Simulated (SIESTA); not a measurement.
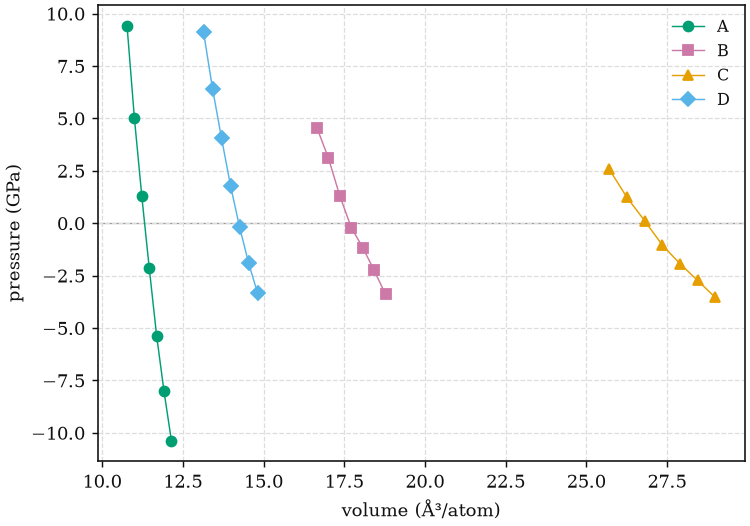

The figure shows the pressure against volume, with one curve for each element, for Cu, Ga, Si and Sn (all in space group I4/mmm (No. 139)). The labels are replaced by letters.

Calculation (SIESTA 5.4.2): DFT in numerical atomic orbitals with pseudopotentials, no spin polarisation; energies at scaled volumes of the given cell, shape and fractions fixed, counted from the fit's minimum, third-order Birch-Murnaghan fit. Level: PBEsol.

```csv
setting,value
occupations,Fermi–Dirac
smearing width,0.05 eV
potentials,"PseudoDojo 0.4 standard, converted to PSML, two zetas on semicore shells"
```

> Which letter stands for which compound?

A: Cu; B: Ga; C: Sn; D: Si.

Limits of the calculation: mulliken charges mean little with such far-reaching orbitals; short basis over semicore shells (Cu); the atomic fractions, and in a volume scan the shape, are frozen while scaling, which makes layered, chain and framework solids too stiff.

Run times: 4 timed runs behind this (PBEsol equation of state) took 2.5 to 7.9 min of wall time each, on one thread of various Arm Neoverse and Intel Xeon processors. The hosts were shared with other jobs, which can slow a run.
